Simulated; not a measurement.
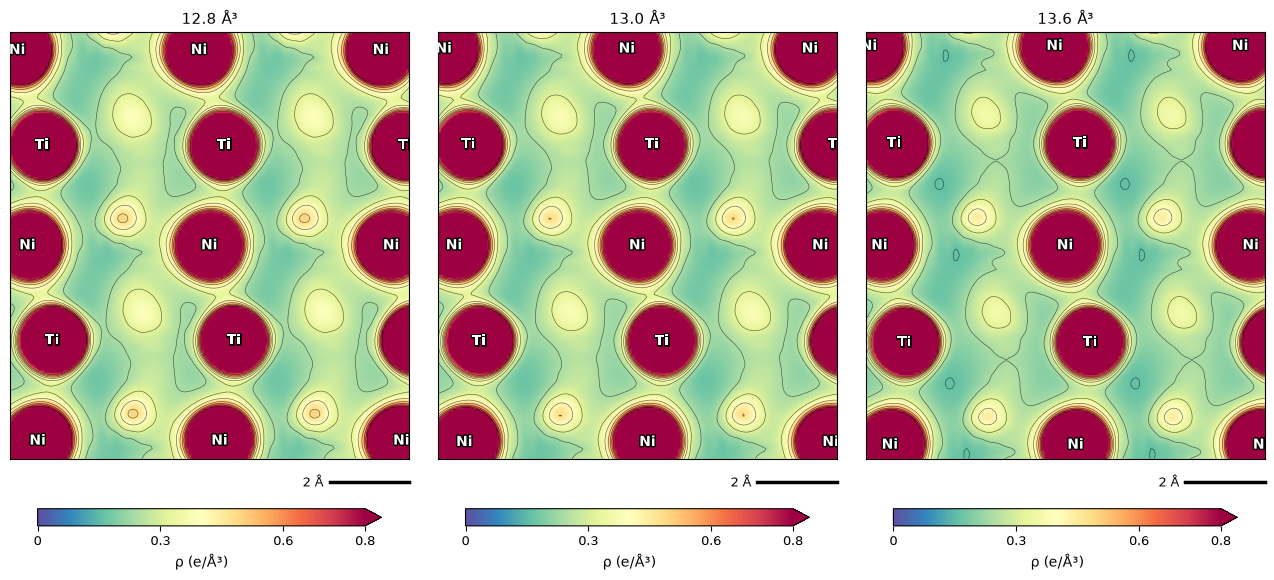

TiNi. The valence charge density (pseudo) of cells scaled evenly to different volumes (given per atom above each panel), on the (110) plane of each (indices in the axes of the cell below), at one length scale and on one colour scale.

A structure from a database of computed crystals, not necessarily the ambient phase; the program warned that a starting moment wasn't kept; spin-polarised, but the moments vanished.

Level of theory: Kohn-Sham DFT of a periodic cell, r2SCAN, built-in PAW.

The density is the valence pseudo-density of a PAW calculation; it isn't the true density close to the nuclei.

The largest cell:

```yaml
crystal:
  lattice:
    - [2.79989, 0.00000, 0.00000]
    - [-0.00131, 4.17109, 0.00000]
    - [-0.45186, -0.00906, 4.64906]
  atoms:
    - { symbol: Ni, position: [0.02096, 0.24946, 0.17805] }
    - { symbol: Ni, position: [0.97904, 0.75054, 0.82195] }
    - { symbol: Ti, position: [0.56461, 0.74955, 0.28832] }
    - { symbol: Ti, position: [0.43539, 0.25045, 0.71168] }
```

| volume (Å³/atom) | Ti–Ni contact in the plane (Å) | ρ at its midpoint (e/Å³) | pressure (GPa) | 
| --- | --- | --- | --- |
| 12.76 | 2.473 | 0.341 | 7.4 | 
| 13.03 | 2.491 | 0.331 | 3.3 | 
| 13.30 | 2.508 | ? | ? | 
| 13.57 | 2.525 | 0.313 | −3.7 | 

Question: What values belong in the row with question marks?

Answer: Over the known rows ln ρ falls by 1.65 per Å of Ti–Ni distance (a least-squares line), which gives 0.322 e/Å³ at 2.508 Å; the calculation gives 0.322 e/Å³. For the pressure, a straight line in volume between the neighbouring rows gives −0.2 GPa; the calculation gives −0.4.

Timing: 4 timed runs behind this (r2SCAN single point; inputs of 4 atoms) took 2.2 to 2.5 min of wall time each, on 2 threads of Arm Neoverse V2. Launch command: `dft run input.yaml --threads 2 --pin off --max-ram 5632MiB --backend cpu --events-out ev --progress --plain --runs-dir out`. The hosts were shared with other jobs. The program was a development build.
